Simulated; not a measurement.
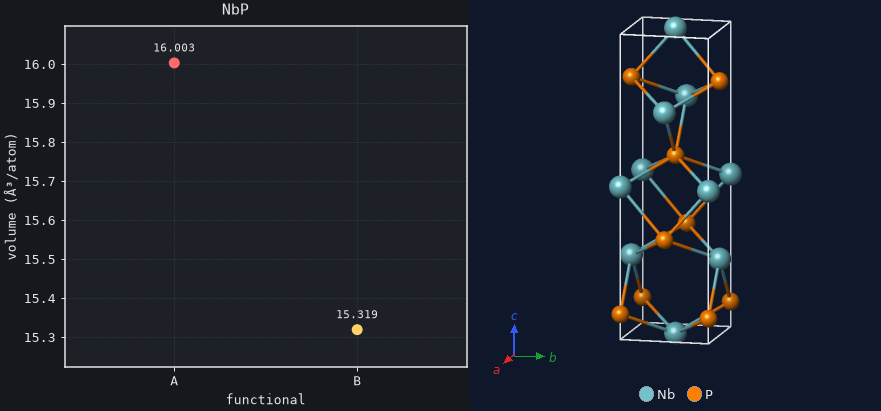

The picture above shows the volume by functional for NbP, space group I4_1md (No. 109). The labels are replaced by letters. In alphabetical order the cases are: LDA; PBE. The conventional cell is drawn beside the plot.

Structure:
```yaml
crystal:
  lattice:
    - [-1.67492, 1.67492, 5.74011]
    - [1.67492, -1.67492, 5.74011]
    - [1.67492, 1.67492, -5.74011]
  atoms:
    - { symbol: Nb, position: [0.74988, 0.74988, 0.00000] }
    - { symbol: Nb, position: [0.49988, 0.99988, 0.50000] }
    - { symbol: P, position: [0.33275, 0.33275, 0.00000] }
    - { symbol: P, position: [0.08275, 0.58275, 0.50000] }
```

Method: volume and cell lengths of one structure relaxed by several density functionals; plane waves with PAW datasets, Γ-centred k mesh. All runs: no spin polarisation.

- occupations: Gaussian
- smearing width: 0.1 eV

The space group named is that of the starting cell.

Q: Which letter stands for which functional?

A: A: PBE (16.0 Å³/atom); B: LDA (15.3 Å³/atom).

Wall times with 4 atoms in the input, where recorded: PBE cell relaxation, 5 min on one thread of AMD EPYC 7R43 (Zen 3); LDA cell relaxation, 10 min on one thread of AMD EPYC (Zen 3). The times give a sense of scale, and aren't a controlled comparison. The hosts were shared, so the times are rough. The program was a development build.
